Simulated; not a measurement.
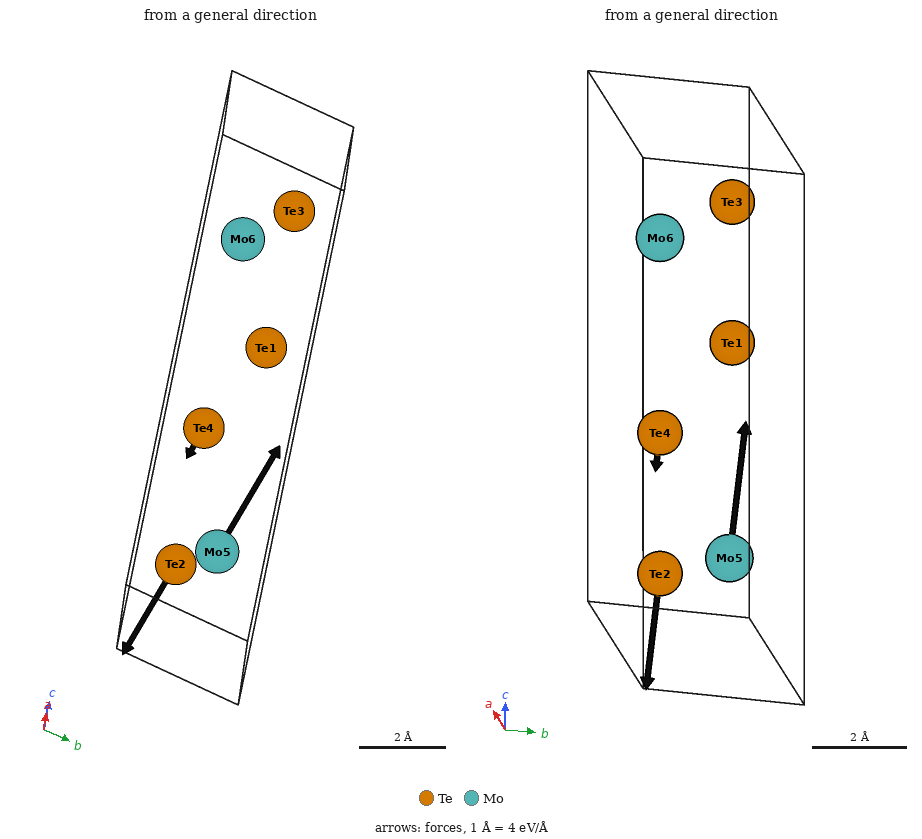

Shown here is a spheres-only view of the crystal, taken from two general directions. The outline marks the simulation cell. The arrows are the computed forces on the atoms.

System: Te$_{2}$Mo. Method used: DFT PBE+D3(BJ), scalar-relativistic, plane waves, PAW. It ran with wavefunction cutoff 420 eV, a 12×12×2 grid in reciprocal space, Gaussian smearing of 0.05 eV, no spin polarisation.

Has this structure been optimised to equilibrium?

No. The atoms still feel forces of up to about 10 eV/Å, far above a usual threshold of 0.01 to 0.03 eV/Å.

On which atom is the force largest?

Mo5, about 10 eV/Å.

The cell started as a structure as deposited in the Crystallography Open Database. The cell was then strained or its atoms displaced on purpose. An electronic-structure calculation with the program was run on it.

The PBE+D3(BJ) single point behind this (6 atoms in its input) took 55 s of wall time on one thread of Intel Xeon Platinum 8259CL (Skylake/Cascade Lake), with a peak memory of 0.76 GiB. The host was shared, and the program was a development build.
